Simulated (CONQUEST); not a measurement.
**A series of single points on PbS**

System: PbS (P-6m2, 4 atoms in the cell).
Method: Kohn-Sham DFT of a periodic cell, PBEsol, PseudoDojo NC PBEsol, no spin polarisation (CONQUEST 1.3).

The 7 runs differ only in the geometry, by an even scaling of the cell at fixed fractional positions. The structure derives from a Materials Project entry.

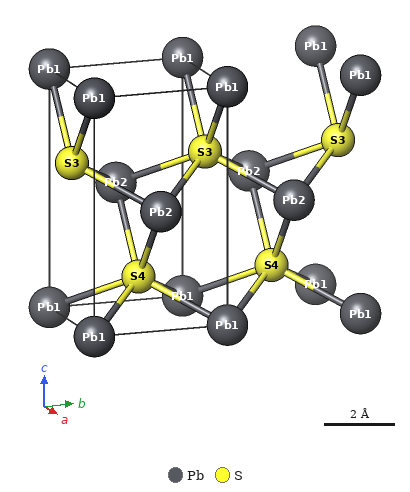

Figure 1. The structure of run 4 (ball-and-stick view of the cell of the calculation, repeated 1 × 2 × 1, seen slightly off an axis; atoms are numbered from 1 in the order of the input). An atom can appear more than once, as a periodic image.

### Input of run 4
```
IO.Title PbS
IO.Coordinates coords.dat
IO.FractionalAtomicCoords T
IO.Iprint 2
IO.Iprint_init 1
General.NumberOfSpecies 2
General.PseudopotentialType hamann
AtomMove.TypeOfRun static
AtomMove.FullStress T
Grid.PointsAlongX 36
Grid.PointsAlongY 40
Grid.PointsAlongZ 72
DM.SolutionMethod diagon
Diag.MPMesh T
Diag.GammaCentred T
Diag.MPMeshX 7
Diag.MPMeshY 7
Diag.MPMeshZ 4
Diag.kT 0.00183747
minE.SCTolerance 1e-6
SC.MaxIters 100
IO.AtomChargeOutput T
%block ChemicalSpeciesLabel
1 207.200 Pb
2 32.070 S
%endblock
```

Command:
```bash
OMP_NUM_THREADS=1 Conquest
```

Lattice vectors (Å) and fractional positions of run 4:
```
   3.788167    0.000000    0.000000
   0.000000    4.089698    0.000000
   0.000000    0.000000    7.083564
Pb  0.000000  0.000000  0.000000
Pb  0.000000  0.500000  0.500000
S   0.500000  0.000000  0.666667
S   0.500000  0.500000  0.166667
```

Run 5 has the same physical settings and fractional positions; its lattice vectors (Å) are:
```
   3.813255    0.000000    0.000000
   0.000000    4.116783    0.000000
   0.000000    0.000000    7.130477
```

### Results, with one run withheld

| run | volume per atom (Å³) | free energy per atom, from the lowest run given (meV) | pressure (GPa) | gap on the mesh (eV) |
| --- | --- | --- | --- | --- |
| 1 | 25.789 | 2.75 | 1.46 | 0.00 |
| 2 | 26.338 | 0.00 | 0.10 | 0.00 |
| 3 | 26.887 | 1.74 | −1.12 | 0.00 |
| 4 | 27.435 | 7.23 | −2.06 | 0.00 |
| 5 | 27.984 | ? | ? | ? |
| 6 | 28.533 | 27.05 | −3.76 | 0.00 |
| 7 | 29.082 | 41.42 | −4.63 | 0.09 |

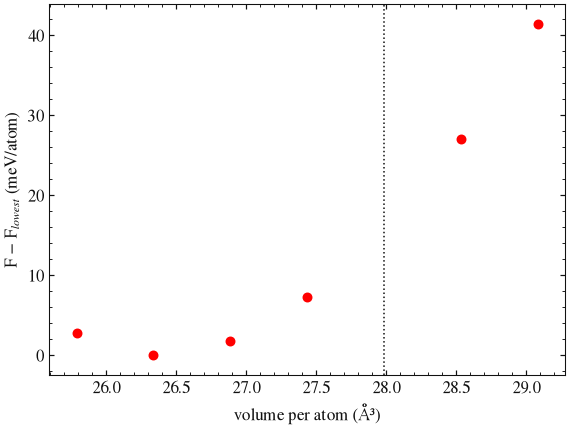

Figure 2. Free energy per atom of the runs given; the dotted line marks run 5.

What should run 5 give?

A cubic polynomial in V^(−2/3) (the Birch–Murnaghan form), fitted to the 6 runs given, misses them by at most 0.17 meV per atom. With x = V^(−2/3) − 0.11029 Å⁻², it reads F = 5.4559 − 4210.9 x + 8.2229e+05 x² + 2.7998e+06 x³ (meV per atom). At run 5 it gives 15.68 meV per atom, and the run itself gives 15.66. The slope of the fit gives a pressure −dF/dV of −2.96 GPa there, and the run prints −2.89 GPa. The two needn't agree exactly: the fit is approximate, and the printed stress carries an error of its own. The fit has its minimum at 26.390 Å³ per atom, where V d²F/dV² gives 57.9 GPa. Cell shape and fractional positions are held, so this is the stiffness under even scaling; the relaxed bulk modulus wasn't computed. The gap on the mesh lies between 0.00 eV (run 1) and 0.09 eV (run 7); run 5 has 0.00 eV. These are gaps of this functional on this mesh, which can miss the band edges; they aren't the measured gap.

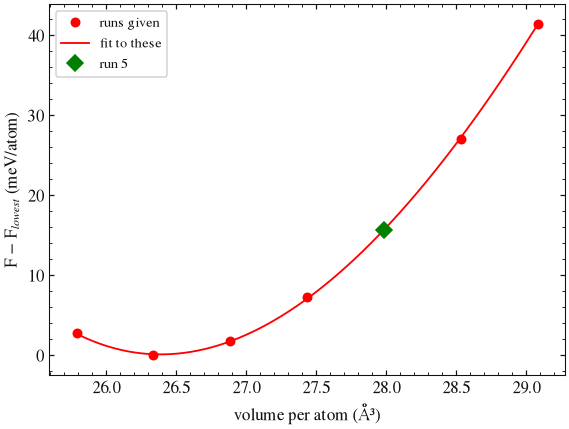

Figure 3. The fit and the withheld run.

### Some lines of the output (run 5)
```
[...]
          DFT Total Energy                 :      -162.579065400740774 Ha
          Free Energy (E-TS)               :      -162.595898799159386 Ha
          DFT Total Energy                 :      -162.595446495033713 Ha
          Free Energy (E-TS)               :      -162.595640304866521 Ha
          DFT Total Energy                 :      -162.595443638635402 Ha
          Free Energy (E-TS)               :      -162.595609015523848 Ha
          DFT Total Energy                 :      -162.595501051346048 Ha
          Free Energy (E-TS)               :      -162.595607570737798 Ha
          DFT Total Energy                 :      -162.595503640916604 Ha
          Free Energy (E-TS)               :      -162.595607642849501 Ha
          DFT Total Energy                 :      -162.595504288733991 Ha
      | Free Energy as E-TS      =      -162.595607642849501 Ha
      |* DFT total energy        =      -162.595504288733991 Ha
    force: Average pressure:     -2.88980526 GPa
```

Notes: Spin–orbit coupling is left out, which matters for Pb. With a small basis of atomic orbitals these values can differ much from converged plane-wave results.

Run times: 7 timed runs behind this (PBEsol equation of state) took 62 to 93 s of wall time each (median 69 s), on one thread of Intel Xeon Platinum 8259CL (Skylake/Cascade Lake). The hosts were shared, so the times are rough.
